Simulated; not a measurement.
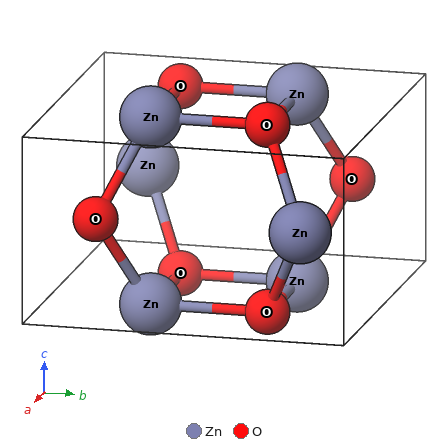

System: ZnO, space group P4_2/mnm (No. 136). The picture shows the cell.

Input file:
```
crystal:
  lattice:
    - [5.6088516971, 0.0, 0.0]
    - [0.0, 5.6088516971, 0.0]
    - [0.0, 0.0, 3.2789348504]
  atoms:
    - { symbol: Zn, position: [0.1816682019, 0.1816682019, 0.5] }
    - { symbol: Zn, position: [0.8183317981, 0.8183317981, 0.5] }
    - { symbol: Zn, position: [0.6816682019, 0.3183317981, 0.0] }
    - { symbol: Zn, position: [0.3183317981, 0.6816682019, 0.0] }
    - { symbol: O, position: [0.8184367636, 0.1815632364, 0.5] }
    - { symbol: O, position: [0.1815632364, 0.8184367636, 0.5] }
    - { symbol: O, position: [0.6815632364, 0.6815632364, 0.0] }
    - { symbol: O, position: [0.3184367636, 0.3184367636, 0.0] }
basis:
  ecutwfc: 420
kpoints:
  mp_grid: { grid: [6, 6, 8] }
hamiltonian:
  xc: pbe
scf:
  occupations: { method: fixed }
output:
  eigenvalues: true
phonons:
  method: dfpt
  dielectric: true
  rigid_motions: translations
  eigenvectors: true
  qmesh: [1, 1, 2]
  temperatures: { t_max: 1000, t_step: 100 }
  qpath:
    path:
      - [[0.0, 0.0, 0.0], [0.0, 0.5, 0.0], [0.5, 0.5, 0.0], [0.0, 0.0, 0.0], [0.0, 0.0, 0.5], [0.0, 0.5, 0.5], [0.5, 0.5, 0.5], [0.0, 0.0, 0.5]]
      - [[0.0, 0.5, 0.0], [0.0, 0.5, 0.5]]
      - [[0.5, 0.5, 0.0], [0.5, 0.5, 0.5]]
    npoints: 8
```

Launched with:
```bash
dft run input.yaml --threads 1 --pin off --max-ram 2560MiB --backend cpu --events-out ev --progress --plain --runs-dir out
```

Calculation: harmonic phonon frequencies at the irreducible points of a q mesh with atoms at rest in the given cell, q in fractions of the reciprocal cell vectors, no long-range term at q = 0, imaginary frequencies are negative, the first points where there are many; plane waves with PAW datasets. Level: PBE, no spin polarisation.

| setting | value |
| --- | --- |
| wave cutoff | 420 eV |
| k mesh | 6×6×8 |
| occupations | fixed |
| pressure | 0 GPa |
| phonon method | linear response |
| q mesh | 1×1×2 |

What does the calculation give for the phonon frequencies at several wave vectors (in fractions of the reciprocal vectors of the given cell)?

No frequency is imaginary, so the structure is stable to these displacements at the wave vectors computed. The highest mode among the wave vectors computed lies at 550.4 cm⁻¹, at (0 0 0) (at the zone centre itself the field of polar modes is left out).

```
        at  frequency (cm⁻¹)
   (0 0 0)               0.0
   (0 0 0)               0.0
   (0 0 0)               0.0
   (0 0 0)              53.1
   (0 0 0)              82.4
   (0 0 0)              82.4
   (0 0 0)             127.5
   (0 0 0)             153.3
   (0 0 0)             156.8
   (0 0 0)             204.5
   (0 0 0)             204.5
   (0 0 0)             262.3
   (0 0 0)             275.7
   (0 0 0)             335.3
   (0 0 0)             335.3
   (0 0 0)             410.1
   (0 0 0)             411.3
   (0 0 0)             436.2
   (0 0 0)             436.2
   (0 0 0)             460.7
   (0 0 0)             461.4
   (0 0 0)             461.4
   (0 0 0)             480.9
   (0 0 0)             550.4
(0 0 -0.5)             113.9
(0 0 -0.5)             113.9
(0 0 -0.5)             115.7
(0 0 -0.5)             115.7
(0 0 -0.5)             120.8
(0 0 -0.5)             120.8
(0 0 -0.5)             181.4
(0 0 -0.5)             181.4
(0 0 -0.5)             226.8
(0 0 -0.5)             226.8
(0 0 -0.5)             226.9
(0 0 -0.5)             226.9
(0 0 -0.5)             338.1
(0 0 -0.5)             338.1
(0 0 -0.5)             363.1
(0 0 -0.5)             363.1
(0 0 -0.5)             430.6
(0 0 -0.5)             430.6
(0 0 -0.5)             514.4
(0 0 -0.5)             514.4
(0 0 -0.5)             516.7
(0 0 -0.5)             516.7
(0 0 -0.5)             544.5
(0 0 -0.5)             544.5
```

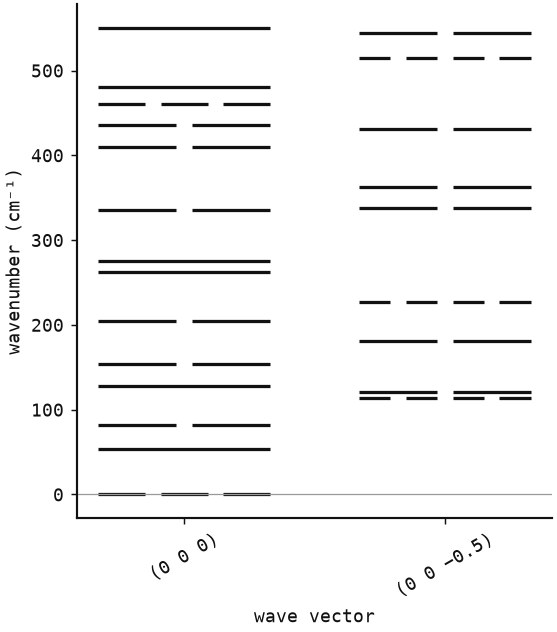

Imaginary frequencies are drawn as negative.

Keep in mind: field response not converged on the k mesh.

The PBE phonon run behind this took 34 min of wall time on one thread of Arm Neoverse V1, with a peak memory of 2.3 GiB. The host was shared, and the program was a development build.
